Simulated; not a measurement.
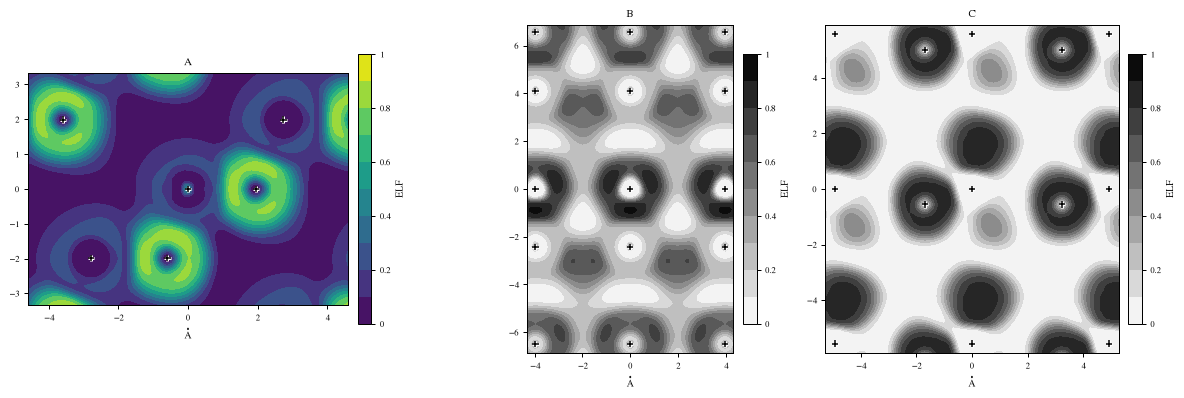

The ELF of 3 systems, each on a plane through atoms (crosses mark nuclei in the plane).

All numbers below come from DFT, PBE, plane waves, PAW.

System 1: Ga$_{2}$AsP, the (101̄) plane of the conventional cell. Space group Cm; started from the ordered alloy on wurtzite lattice prototype, which need not be the ambient phase.

```xyz
16
Lattice="-8.3229 0.0000 -12.1755 0.0000 -3.9668 0.0000 -3.2190 0.0000 6.0621" Properties=species:S:1:pos:R:3 pbc="T T T"
P   -10.4473    0.0000   -8.1299
P    -6.2858   -1.9834   -2.0422
P    -8.1388   -1.9834   -5.6019
P    -3.9773    0.0000    0.4858
Ga   -8.3317    0.0000   -6.9622
Ga   -4.1703   -1.9834   -0.8744
Ga   -6.0254   -1.9834   -4.4301
Ga   -1.8639    0.0000    1.6576
As   -4.7168    0.0000   -5.0762
As   -0.5553   -1.9834    1.0115
As   -6.4855    0.0000   -8.6183
As   -2.3240   -1.9834   -2.5305
Ga   -9.8916   -1.9834   -3.9878
Ga   -5.7301    0.0000    2.0999
Ga   -7.5005    0.0000   -1.4384
Ga   -3.3391   -1.9834    4.6493
```

System 2: Al$_{2}$O$_{3}$, the (110) plane of the conventional cell. Space group Cmc2₁; a cell that goes back to a database of computed crystals (as listed there, or changed since), not necessarily the ambient phase; started from the database structure prototype, which need not be the ambient phase; computed pressure about 4 GPa in this cell.

```
CELL_PARAMETERS angstrom
9.66933 0.00000 0.00000
0.00000 5.50962 0.00000
0.00000 0.00000 4.92916
ATOMIC_POSITIONS crystal
Al 0.33195 0.33926 0.43170
Al 0.83195 0.83926 0.43170
Al 0.16805 0.83926 0.43170
Al 0.66805 0.33926 0.43170
Al 0.33195 0.66074 0.93170
Al 0.83195 0.16074 0.93170
Al 0.16805 0.16074 0.93170
Al 0.66805 0.66074 0.93170
O 0.00000 0.21929 0.98924
O 0.50000 0.71929 0.98924
O 0.27894 0.38016 0.08755
O 0.77894 0.88016 0.08755
O 0.22106 0.88016 0.08755
O 0.72106 0.38016 0.08755
O 0.27894 0.61984 0.58755
O 0.77894 0.11984 0.58755
O 0.22106 0.11984 0.58755
O 0.72106 0.61984 0.58755
O 0.00000 0.78071 0.48924
O 0.50000 0.28071 0.48924
```

System 3: In$_{2}$GaN$_{3}$, the (110) plane of the conventional cell. Space group P3m1; started from the ordered alloy on zincblende lattice prototype, which need not be the ambient phase.

### Which map belongs to which system?

Panel A is system 3, In$_{2}$GaN$_{3}$: the plane holds Ga, In and N. Ga–N (1.95 Å): the ELF peaks at about 0.85 in the valence shell of N, 0.7 Å from its nucleus, and is about 0.50 at the midpoint. Panel B is system 1, Ga$_{2}$AsP: the plane holds P, Ga and As. Ga–As (2.47 Å): the ELF peaks at about 0.80 between the atoms, as expected for a shared electron pair. Panel C is system 2, Al$_{2}$O$_{3}$: the plane holds Al and O. Al–O (1.79 Å): the ELF peaks at about 0.85 in the valence shell of O, 0.6 Å from its nucleus, and is about 0.85 at the midpoint.

Wall times: PBE band structure (10 atoms), 13 s; PBE relaxation (2 runs, 6 to 8 atoms), 38 s to 1.7 min each. They ran on 4 threads of Arm Neoverse V1 or Arm Neoverse V2. Launch command: `dft run input.yaml --threads 4 --pin off --max-ram 6451MiB --backend cpu --events-out ev --progress --plain --runs-dir out`. This isn't a like-for-like benchmark. The hosts were shared with other jobs. The program was a development build.
